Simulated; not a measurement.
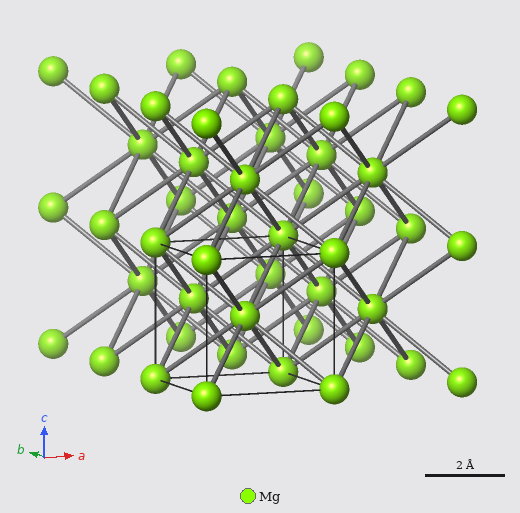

Reference structure: a symmetric starting cell of Mg (made from another compound by putting Mg in place of Cd). Style: ball-and-stick. Shown: the conventional cell (2 times the calculation's cell), repeated 2 × 3 × 2 with one cell outlined, slightly off an axis. Lengths and directions refer to the drawn axes.

All numbers below come from an electronic-structure code, DFT PBE, scalar-relativistic, plane waves, PAW. Settings: plane-wave cutoff 420 eV; k-point mesh 16 × 16 × 16; occupations gaussian; smearing width 0.1 eV; no spin polarisation.

Now this is done to it. All lengths are scaled by +4.6 % (volume +14.3 %), the atoms keeping their fractional coordinates. No relaxation follows. The starting cell wasn't computed here and needn't be at equilibrium, so the pressure needn't be due to the change alone.

The input:
```yaml
crystal:
  lattice:
    - [-1.8424540956, 1.8424540956, 1.8424540956]
    - [1.8424540956, -1.8424540956, 1.8424540956]
    - [1.8424540956, 1.8424540956, -1.8424540956]
  atoms:
    - { symbol: Mg, position: [0.0, 0.0, 0.0] }
basis:
  ecutwfc: 420
kpoints:
  mp_grid: { grid: [16, 16, 16] }
hamiltonian:
  xc: pbe
scf:
  occupations: { method: gaussian, width: 0.1 }
output:
  forces: true
  stress: true
  eigenvalues: true
  populations: true
```

Predict the response.

Answer. The pressure is −2.5 GPa (not all of it need come from the change, since the unchanged cell can be under pressure at this level too). All forces vanish by symmetry. Among the bonded contacts that change: Mg–Mg 3.052 → 3.191 Å. The space group stays Im-3m (No. 229).

The changed structure in the same view:

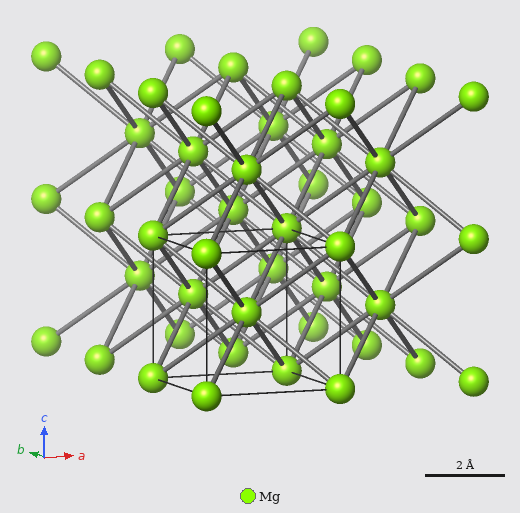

Time and hardware: the PBE single point behind this took 1.8 s of wall time on one thread (processor not recorded). The program was a development build.
